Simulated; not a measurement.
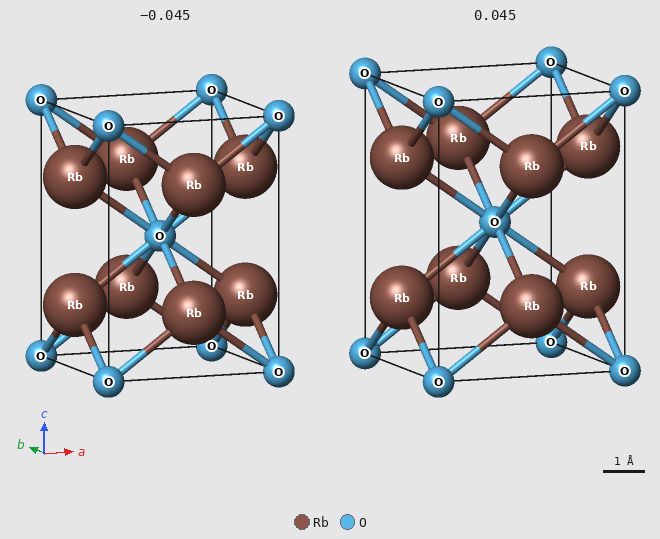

Crystalline Rb₂O (set up in Fm-3m), under equal strain along all axes (cell held, atoms fixed by symmetry), with energies (extrapolated to zero smearing) counted from the relaxed crystal, which is the row at zero; the cubic crystal is set up in a tetragonal cell with a = a(cubic)/√2 and c = a(cubic). The picture shows the first and the last member. Style: ball-and-stick. Shown: the cell of the calculation, slightly off an axis.

Computed with an electronic-structure code: DFT PBEsol, scalar-relativistic, plane waves, PAW. (plane-wave cutoff 420 eV; k-point mesh 6 × 6 × 4; occupations gaussian; smearing width 0.02 eV; no spin polarisation)

| strain | energy (meV/atom) | a (Å) | c (Å) | band gap (eV) |
| --- | --- | --- | --- | --- |
| −0.045 | 44.63 | 4.519 | 6.391 | 1.95 |
| −0.03 | 18.51 | 4.590 | 6.492 | 1.78 |
| −0.015 | 4.23 | 4.661 | 6.592 | 1.63 |
| 0.0 | 0.00 | 4.732 | 6.693 | 1.48 |
| 0.015 | 4.30 | 4.803 | 6.793 | 1.34 |
| 0.03 | ? | ? | ? | ? |
| 0.045 | 33.27 | 4.945 | 6.994 | 1.10 |

Q: One row is withheld. What does the calculation give there?

A: A parabola through three neighbouring rows (0.0, 0.015, 0.045) gives, with Lagrange weights, (−0.3333)(0.00) + (1.0000)(4.30) + (0.3333)(33.27) = 15.39 meV/atom. The calculation gives 15.78 meV/atom (a = 4.874 Å, c = 6.893 Å). The estimate is 0.39 meV/atom too low. For the gap a parabola through the rows 0.0, 0.015, 0.045 gives 1.21 eV, and the calculation 1.22 eV (semilocal gaps, lower than measured ones as a rule). From the first member to the last: Rb–Rb 3.196 → 3.497 Å, O–Rb 2.768 → 3.028 Å.

The whole series:

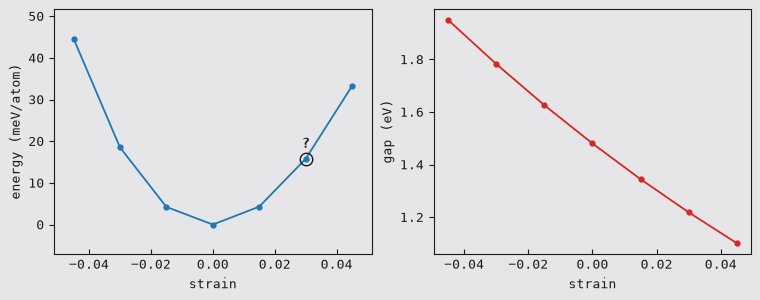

Cost: 7 of the runs behind this (PBEsol single point; inputs of 6 atoms) needed 7.6 to 11 s of wall time each (median 8.2 s), on one thread (processor not recorded). The program was a development build.
